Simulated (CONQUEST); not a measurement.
Geometry relaxation, with input and output: Ti (part 1 of 2)

Ti (2 atoms in the cell), computed with Kohn-Sham DFT of a periodic cell, AM05, PseudoDojo NC PBEsol, no spin polarisation (CONQUEST 1.3).

The structure derives from an entry of the Crystallography Open Database. It belongs to a series of runs on one base structure; here: atoms of the box moved at random by about 0.05 A.

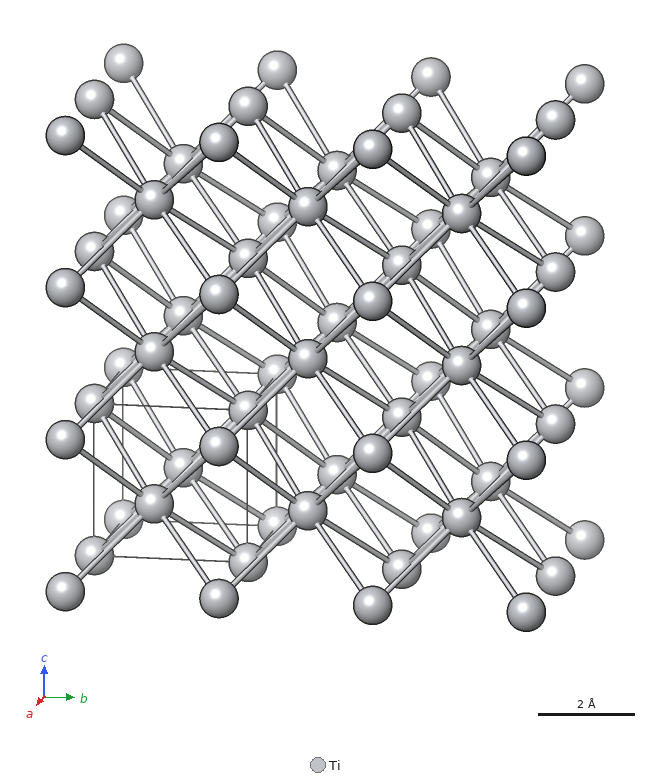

*The structure as given in the input (ball-and-stick view of the cell of the calculation, repeated 2 × 3 × 3, seen slightly off an axis).*

**Summary**

- outcome: converged
- space group (tolerance 0.01 Å): P-1 (2) → Im-3m (229)
- electrons treated: 24
- free energy: −3224.2790 eV
- Fermi energy: −7.650 eV
- gap on the k-point mesh: none (metallic)
- pressure: −1.02 GPa
- final volume: 35.35 Å³
- largest force (length of the vector) at the end: 0.012 eV/Å
- final cell: a = 3.282 Å, b = 3.282 Å, c = 3.282 Å, α = 90.00°, β = 90.00°, γ = 90.00°
- hardware: 1 thread of Intel Xeon (Granite Rapids), 192 GiB of memory available, shared host

**Remarks**

Further notes kept with the run: read_and_write: Functional in input file differs to pseudopotential but proceeding: -120135 -116133. Points of doubt noted for this run: potential of other functional; small atomic basis.

**Input**
```
IO.Title Ti
IO.Coordinates coords.dat
IO.FractionalAtomicCoords F
IO.Iprint 2
IO.Iprint_init 1
General.NumberOfSpecies 1
General.PseudopotentialType hamann
General.FunctionalType -120135
General.DifferentFunctional T
AtomMove.TypeOfRun cg
AtomMove.FullStress T
Grid.GridCutoff 100
DM.SolutionMethod diagon
Diag.MPMesh T
Diag.GammaCentred T
Diag.MPMeshX 5
Diag.MPMeshY 5
Diag.MPMeshZ 5
Diag.kT 0.00183747
minE.SCTolerance 1e-6
SC.MaxIters 100
IO.AtomChargeOutput T
AtomMove.NumSteps 30
AtomMove.WriteExtXYZ T
AtomMove.OutputFreq 1
AtomMove.WriteXSF F
AtomMove.MaxForceTol 1e-3
AtomMove.CGLineMin safe
%block ChemicalSpeciesLabel
1 47.880 Ti
%endblock
```

Run as:
```bash
Conquest
```

**The program's output**
```
Simulation cell dimensions:     6.2021 a0 x     6.2021 a0 x     6.2021 a0

      Atomic coordinates (a0)
         Atom         X         Y         Z  Species
            1    0.0060    0.0357    0.0044        1
            2    3.1281    3.0393    2.9898        1

         Monkhorst-Pack mesh:   5 x   5 x   5 gamma-centred
        This calculation includes non-local pseudopotentials,
         with a maximum core radius of      8.22691935

    Job title: Ti
    Job to be run: CG atomic relaxation

    Ground state search:
      Support functions represented with PAO basis
      1:1 PAO to SF mapping
      Non-spin-polarised electrons
      Solving for the K matrix using diagonalisation
      Using Fermi-Dirac smearing

    Integration grid size:     32 x   32 x   32

    Integration grid spacing:  0.194 a0 x 0.194 a0 x 0.194 a0

    Number of species:  1
    --------------------------------------------------------
    |   #  mass (au)  Charge (e)  SF Rad (a0)  NSF  Label  |
    --------------------------------------------------------
    |   1     47.880      12.000        8.528   13  Ti     |
    --------------------------------------------------------
          SCF tolerance:                 0.00000100
          SCF iterations:               100

    LibXC version:  6. 2. 2
    Using the GGA functional Armiento & Mattsson 05
    Using the GGA functional Armiento & Mattsson 05

           radial cut-off to be used is taken to be max PAO cut-off radius for this species:    8.226919

           greatest ang. mom. for making density from PAOs:  2
    Minimum blocs/proc is      512. Maximum blocs/proc is      512
    set_atom_dens: In set_atomic_density, electrons :      24.000000000000
 matrix_size & matrix_size_padH =           26          26

    Screened ion int: energy:     -91.518886896546 Ha

    cg_run: starting relaxation with safemin line minimisation
    cg_run: Tolerance:   0.0010 Ha/a0 Maximum steps:   30
      PulayMixSC: Starting Pulay mixing, A_up =  0.500 A_dn =  0.500
      PulayMixSC: Spin non-polarised calculation.
          Harris-Foulkes Energy            :      -118.495729367778011 Ha
          Free Energy (E-TS)               :      -118.496579358521970 Ha
      PulayMixSC: Pulay iteration     1 residual:              0.24054E-02
          Harris-Foulkes Energy            :      -118.488203598944921 Ha
          Free Energy (E-TS)               :      -118.489458843321003 Ha
      PulayMixSC: Pulay iteration     2 residual:              0.36339E-03
          Harris-Foulkes Energy            :      -118.488206544205639 Ha
          Free Energy (E-TS)               :      -118.489447215262899 Ha
      PulayMixSC: Pulay iteration     3 residual:              0.17206E-03
          Harris-Foulkes Energy            :      -118.488200997499135 Ha
          Free Energy (E-TS)               :      -118.489446540153949 Ha
      PulayMixSC: Pulay iteration     4 residual:              0.17950E-04
          Harris-Foulkes Energy            :      -118.488202930444743 Ha
          Free Energy (E-TS)               :      -118.489447054622204 Ha
      PulayMixSC: Pulay iteration     5 residual:              0.27661E-04
          Harris-Foulkes Energy            :      -118.488202537287876 Ha
          Free Energy (E-TS)               :      -118.489446666712922 Ha
      PulayMixSC: Pulay iteration     6 residual:              0.66190E-05
          Harris-Foulkes Energy            :      -118.488202148004007 Ha
          Free Energy (E-TS)               :      -118.489446524811243 Ha
      PulayMixSC: Pulay iteration     7 residual:              0.51779E-06
      PulayMixSC: Reached SCF tolerance of  0.51779E-06 after      7 iterations
      | Number of electrons      =        24.000025
      | GS Energy as E-(1/2)TS   =      -118.488824336407632 Ha
      | Free Energy as E-TS      =      -118.489446524811243 Ha
      |* Harris-Foulkes energy   =      -118.488202148004007 Ha
      |* DFT total energy        =      -118.488202147937301 Ha

      force: Forces on atoms (Ha/a0)
      force:  Atom   X              Y              Z
      force:     1   0.0011880313  -0.0051208878  -0.0062474846
      force:     2  -0.0011583815   0.0052552228   0.0063181003

      force: Maximum force :        0.00631810(Ha/a0) on atom         2 in z direction
      force: Force Residual:        0.00823236 Ha/a0
      force: Total stress:          0.79983378     0.00251070     0.04387854 GPa
                             0.00251070     0.82558580    -0.18041218
                             0.04387854    -0.18041218     0.83773245
      force: Average pressure:     -0.82105068 GPa

      get_E_and_F: Change in energy during last step of electronic optimisation:  0.38928E-06

    GeomOpt - Iter:    0 MaxF:   0.00631810 Ha/a0 E:    -118.48820215 Ha dE:     0.00000000 Ha

    cg_run: gamma =   0.00000000

      safemin: seeking bracketing triplet of points

      PulayMixSC: Starting Pulay mixing, A_up =  0.500 A_dn =  0.500
      PulayMixSC: Spin non-polarised calculation.
          Harris-Foulkes Energy            :      -118.488302678172943 Ha
          Free Energy (E-TS)               :      -118.489538588294948 Ha
      PulayMixSC: Pulay iteration     1 residual:              0.21252E-04
          Harris-Foulkes Energy            :      -118.488300902958116 Ha
          Free Energy (E-TS)               :      -118.489537723522844 Ha
      PulayMixSC: Pulay iteration     2 residual:              0.63833E-05
          Harris-Foulkes Energy            :      -118.488301403474054 Ha
          Free Energy (E-TS)               :      -118.489538043584432 Ha
      PulayMixSC: Pulay iteration     3 residual:              0.45280E-05
          Harris-Foulkes Energy            :      -118.488301196635362 Ha
          Free Energy (E-TS)               :      -118.489537847965664 Ha
      PulayMixSC: Pulay iteration     4 residual:              0.36931E-05
          Harris-Foulkes Energy            :      -118.488301120891350 Ha
          Free Energy (E-TS)               :      -118.489537803912697 Ha
      PulayMixSC: Pulay iteration     5 residual:              0.29063E-06
      PulayMixSC: Reached SCF tolerance of  0.29063E-06 after      5 iterations
      | Number of electrons      =        24.000024
      | GS Energy as E-(1/2)TS   =      -118.488919462402023 Ha
      | Free Energy as E-TS      =      -118.489537803912697 Ha
      |* Harris-Foulkes energy   =      -118.488301120891350 Ha
      |* DFT total energy        =      -118.488301120837178 Ha
      get_E_and_F: Change in energy during last step of electronic optimisation:  0.75744E-07
      PulayMixSC: Starting Pulay mixing, A_up =  0.500 A_dn =  0.500
      PulayMixSC: Spin non-polarised calculation.
          Harris-Foulkes Energy            :      -118.488393711622308 Ha
          Free Energy (E-TS)               :      -118.489622612005164 Ha
      PulayMixSC: Pulay iteration     1 residual:              0.21249E-04
          Harris-Foulkes Energy            :      -118.488391940764046 Ha
          Free Energy (E-TS)               :      -118.489621682056949 Ha
      PulayMixSC: Pulay iteration     2 residual:              0.68856E-05
          Harris-Foulkes Energy            :      -118.488392404112915 Ha
          Free Energy (E-TS)               :      -118.489621984851766 Ha
      PulayMixSC: Pulay iteration     3 residual:              0.14236E-04
          Harris-Foulkes Energy            :      -118.488392023433931 Ha
          Free Energy (E-TS)               :      -118.489621600896669 Ha
      PulayMixSC: Pulay iteration     4 residual:              0.16586E-05
          Harris-Foulkes Energy            :      -118.488391942926199 Ha
          Free Energy (E-TS)               :      -118.489621556276489 Ha
      PulayMixSC: Pulay iteration     5 residual:              0.26049E-06
      PulayMixSC: Reached SCF tolerance of  0.26049E-06 after      5 iterations
      | Number of electrons      =        24.000023
      | GS Energy as E-(1/2)TS   =      -118.489006749601344 Ha
      | Free Energy as E-TS      =      -118.489621556276489 Ha
      |* Harris-Foulkes energy   =      -118.488391942926199 Ha
      |* DFT total energy        =      -118.488391942908294 Ha
      get_E_and_F: Change in energy during last step of electronic optimisation:  0.80508E-07
      PulayMixSC: Starting Pulay mixing, A_up =  0.500 A_dn =  0.500
      PulayMixSC: Spin non-polarised calculation.
          Harris-Foulkes Energy            :      -118.488553155216152 Ha
          Free Energy (E-TS)               :      -118.489769085933474 Ha
      PulayMixSC: Pulay iteration     1 residual:              0.42512E-04
          Harris-Foulkes Energy            :      -118.488550430979089 Ha
          Free Energy (E-TS)               :      -118.489767998400453 Ha
      PulayMixSC: Pulay iteration     2 residual:              0.12532E-04
          Harris-Foulkes Energy            :      -118.488550007750206 Ha
          Free Energy (E-TS)               :      -118.489767264035535 Ha
      PulayMixSC: Pulay iteration     3 residual:              0.51832E-05
          Harris-Foulkes Energy            :      -118.488550880851292 Ha
          Free Energy (E-TS)               :      -118.489768171108594 Ha
      PulayMixSC: Pulay iteration     4 residual:              0.93178E-05
          Harris-Foulkes Energy            :      -118.488550142888968 Ha
          Free Energy (E-TS)               :      -118.489767477313279 Ha
      PulayMixSC: Pulay iteration     5 residual:              0.59236E-06
      PulayMixSC: Reached SCF tolerance of  0.59236E-06 after      5 iterations
      | Number of electrons      =        24.000025
      | GS Energy as E-(1/2)TS   =      -118.489158810101117 Ha
      | Free Energy as E-TS      =      -118.489767477313279 Ha
      |* Harris-Foulkes energy   =      -118.488550142888968 Ha
      |* DFT total energy        =      -118.488550142364033 Ha
      get_E_and_F: Change in energy during last step of electronic optimisation:  0.73796E-06
      PulayMixSC: Starting Pulay mixing, A_up =  0.500 A_dn =  0.500
      PulayMixSC: Spin non-polarised calculation.
          Harris-Foulkes Energy            :      -118.488777948781618 Ha
          Free Energy (E-TS)               :      -118.489975027645883 Ha
      PulayMixSC: Pulay iteration     1 residual:              0.85283E-04
          Harris-Foulkes Energy            :      -118.488771803699606 Ha
          Free Energy (E-TS)               :      -118.489971973924057 Ha
      PulayMixSC: Pulay iteration     2 residual:              0.26564E-04
          Harris-Foulkes Energy            :      -118.488772480694834 Ha
          Free Energy (E-TS)               :      -118.489972233111388 Ha
      PulayMixSC: Pulay iteration     3 residual:              0.50191E-04
          Harris-Foulkes Energy            :      -118.488771656001816 Ha
          Free Energy (E-TS)               :      -118.489971372116429 Ha
```
